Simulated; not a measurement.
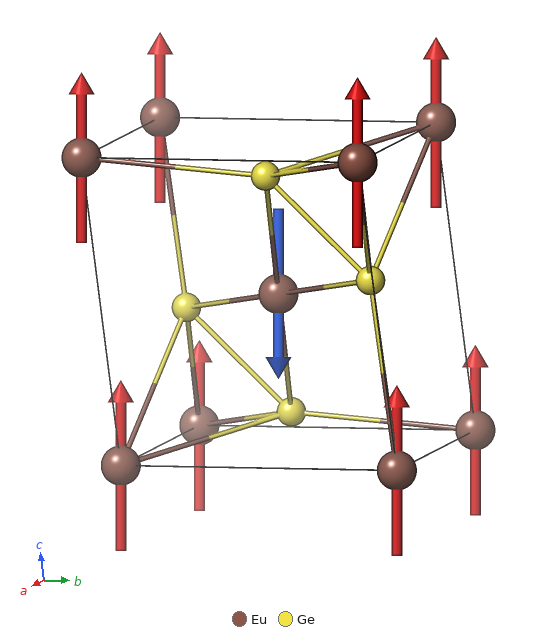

Shown here is a ball-and-stick view of the crystal, taken slightly off an axis. Atoms at the boundary of the cell (the run's own, in a reduced setting) (the box) are drawn once for each face, edge or corner they touch. Arrows are the site magnetic moments above 0.25 μB; longer means larger, and red and blue are up and down (without spin-orbit coupling the axis itself is arbitrary).

This is the state reached for EuGe2. Level of theory and settings: DFT PBE, scalar-relativistic, plane waves, PAW, cutoff 420 eV, k-points about 0.16 Å⁻¹ apart, Gaussian smearing of 0.05 eV, collinear spins.

> Which kind of magnetic order is this?

Antiferromagnetic (within this cell). Site moments: 1 Eu +6.7 μB and 1 Eu −6.7 μB. The net spin moment of the whole cell is 0.0 μB.

It derives from a structure listed in the Materials Project. Earlier steps of the study, as a rule a relaxation of our own, may have changed the cell and positions, so they can lie some per cent off the listed ones. A calculation with the program used it as input.

Timing: the PBE single point behind this (6 atoms in its input) needed 4.6 min on 2 threads of Arm Neoverse V1, with a peak memory of 2.1 GiB. Command: `dft run input.yaml --threads 2 --pin off --max-ram 2662MiB --backend cpu --events-out ev --progress --plain --runs-dir out`. The host was shared, and the program was a development build.
